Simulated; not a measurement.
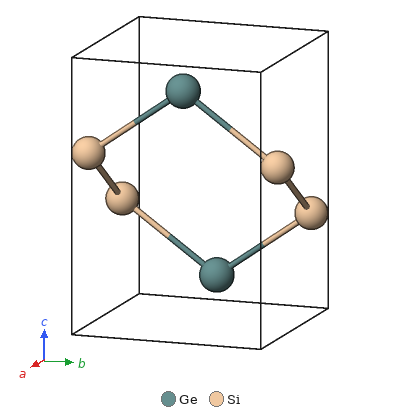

SiGe, space group Pmma (No. 51), a = 3.958 Å, b = 3.963 Å, c = 5.604 Å, α = 90.00°, β = 90.00°, γ = 90.00°

| site | Wyckoff | x | y | z |
| --- | --- | --- | --- | --- |
| Ge | 2f | 0.2500 | 0.5000 | 0.1314 |
| Si | 2e | 0.7500 | 0.0000 | 0.6191 |

Source: coordinates from a relaxation with the program, DFT PBE, scalar-relativistic, plane waves, PAW.

How is the cell volume shared among the sites in a plain Voronoi partition?

Answer.
| site | faces above 1 % of the sphere | volume (Å³) | solid angle by neighbour (%) |
| --- | --- | --- | --- |
| Ge | 12 | 22.38 | Si 52 Ge 48 |
| Si | 8 | 21.57 | Ge 52 Si 48 |

Weighted by multiplicity the volumes add up to the cell volume, 87.9 Å³.

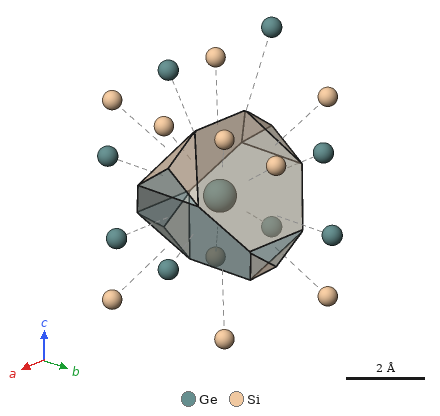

The computed Voronoi cell of Ge, with the neighbours that bound it.

The PBE cell relaxation behind this (8 atoms in its input) took 44 s on one thread of AMD EPYC 9R45 (Zen 5), with a peak memory of 0.63 GiB. The host was shared, and the program was a development build.
